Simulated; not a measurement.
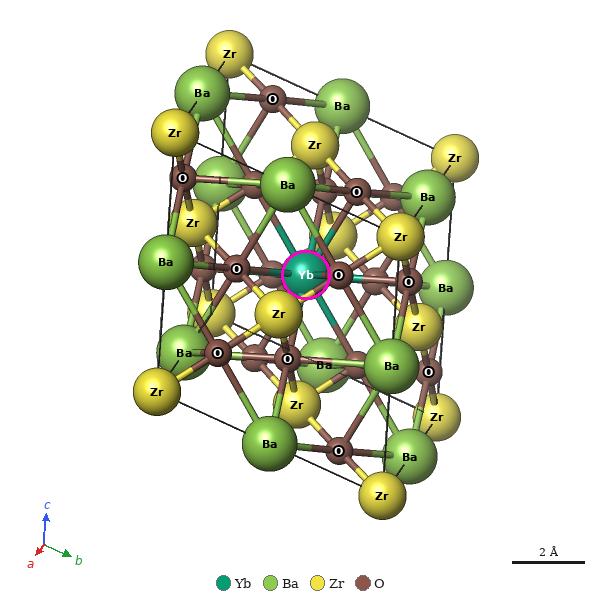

An orthographic ball-and-stick view of the structure, slightly off an axis. The parallelepiped is the supercell. The host is BaZrO3, in a cell of 20 sites, and the cell is neutral. A ring marks the defect's site.

Question: What imperfection does the supercell contain?

Answer: Ytterbium on a barium site (a substitutional impurity). It is bonded to twelve O in a cuboctahedral arrangement at about 2.9 Å.

The atoms were relaxed in the host's cell with DFT PBEsol, scalar-relativistic, plane waves, PAW.

Cost: the PBEsol relaxation behind this (20 atoms in its input) took 11 s of wall time on 8 threads of AMD EPYC (Zen 3), with a peak memory of 0.82 GiB. The machine was shared, and the program was a development build.
